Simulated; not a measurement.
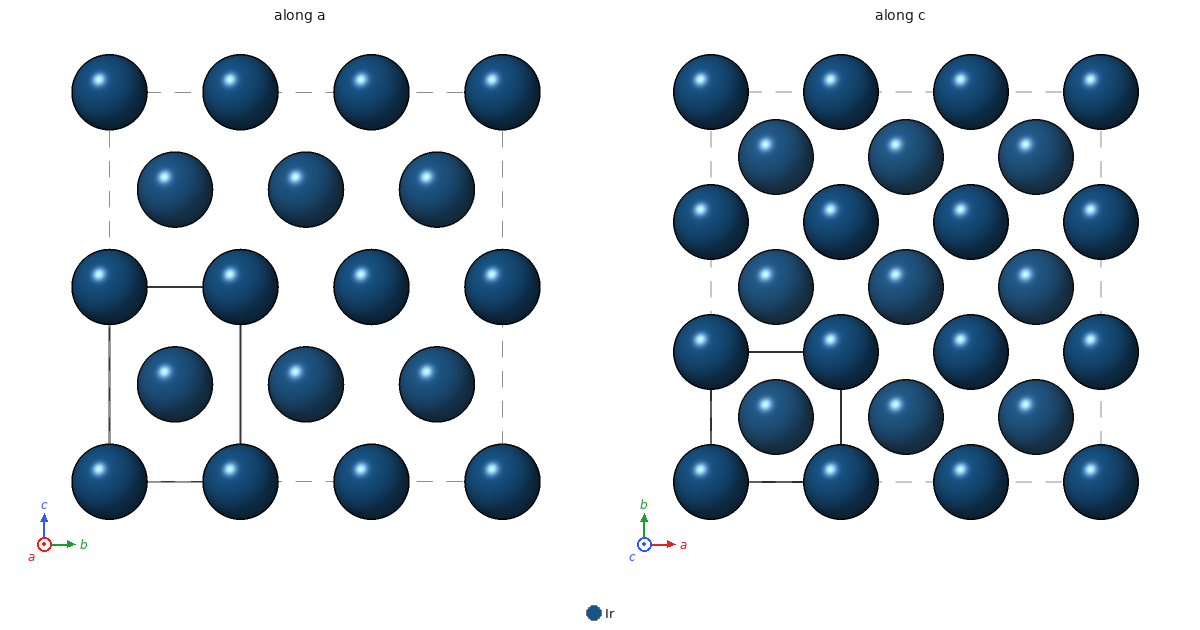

This spheres-only model is shown along the a axis and along the c axis. The conventional unit cell (solid box) is repeated to 3×3×2 cells.

Ir, space group I4/mmm (No. 139), a = 2.65 Å, b = 2.65 Å, c = 3.94 Å, α = 90.00°, β = 90.00°, γ = 90.00°.

Method: DFT PBEsol, scalar-relativistic, plane waves, PAW; a basis cut at 420 eV, k-points about 0.13 Å⁻¹ apart, Gaussian smearing of 0.15 eV, no spin polarisation.

**How large a gap does the method give, if there is one?**

No gap: in this calculation bands cross the Fermi level.

**Under what pressure is the structure?**

The computed pressure is 8.4 GPa (compressed: it would expand). The stress isn't hydrostatic: its largest component is 15.3 GPa in size.

The cell started as a structure as deposited in the Crystallography Open Database. The cell was then strained or its atoms displaced on purpose. A calculation with the program used it as input.

At this level of theory the run's own cell isn't at rest (compressed, at 8 GPa), so its distances can differ from those at equilibrium, the more so the softer the solid.

The PBEsol single point behind this took 17 s of wall time on one thread of Intel Xeon at 2.5 GHz (Skylake/Cascade Lake), with a peak memory of 0.44 GiB. The command was `dft run input.yaml --threads 1 --pin off --max-ram 2560MiB --backend cpu --events-out ev --progress --plain --runs-dir out`. The host was shared with other jobs. The program was a development build.
